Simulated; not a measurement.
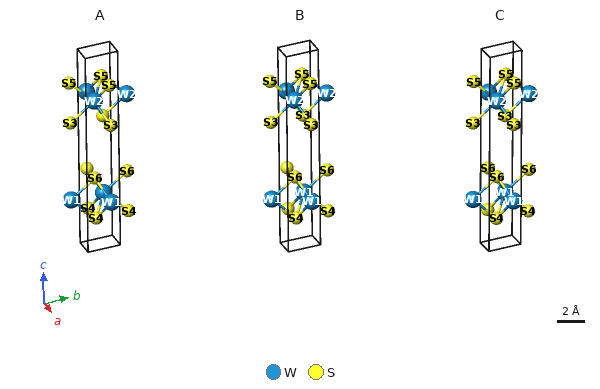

3 geometries from one relaxation of solid WS$_{2}$ (set up in P1), in shuffled order. Style: ball-and-stick. Shown: the cell of the calculation, slightly off an axis.

Case: cell sheared at random, sigma 0.03, atoms nudged by 0.01 Å; relaxed back.

Level of theory: DFT PBE, scalar-relativistic, plane waves, PAW. Set-up: plane-wave cutoff 420 eV; k-point mesh 12 × 12 × 2; occupations gaussian; smearing width 0.05 eV; no spin polarisation; cell and atoms relaxed; force threshold 0.01 eV/Å; at most 80 steps.

Put them in the order of the run, from the start to the converged end.

Answer. C, A, B. They are steps 0, 1, 4, at +44.0 meV per atom, +20.3 meV per atom relative to the last. The largest move relative to the cell is that of S5, 0.072 Å roughly along [−3 −3 −1]. Largest moves by element: S 0.072 Å, W 0.032 Å. The volume changes by +1.5 %, with a 3.167 → 3.188 Å (+0.7 %), b 3.141 → 3.188 Å (+1.5 %), c 14.911 → 14.979 Å (+0.5 %), α 88.7° → 89.7°, β 88.4° → 89.5°, γ 118.7° → 120.0°. Some distances before and after: W2–S5 2.558 → 2.420 Å, W1–S4 2.531 → 2.420 Å, W1–S4 (another image) 2.359 → 2.420 Å, W1–S6 2.476 → 2.420 Å. Among the angles between lasting bonds that change: W2–S5–W2 78.5° → 82.4°, S5–W2–S5 78.5° → 82.4°, W1–S4–W1 79.5° → 82.4°. Within 0.06 Å the space group is P-1 at the start and C2/c at the end; at a tighter tolerance it can be lower. Over 3 accepted moves (4 points after the start) the energy falls by 44.0 meV per atom. The largest force component goes from 1.4 to 0.0043 eV/Å. The pressure goes from −0.28 to −0.03 GPa. The SCF was repeated once at an unchanged geometry on a basis and grid sized afresh for the cell, which shifted the energy by 0.1 meV per atom at most. Cost: 9.4 min on 1 thread of Intel(R) Xeon(R) Processor @ 2.50GHz (Skylake/Cascade Lake), on a shared host, peak memory 0.74 GiB.

Limits of the set-up: without a dispersion correction the spacing of layers or molecules that only dispersion holds together is unreliable.
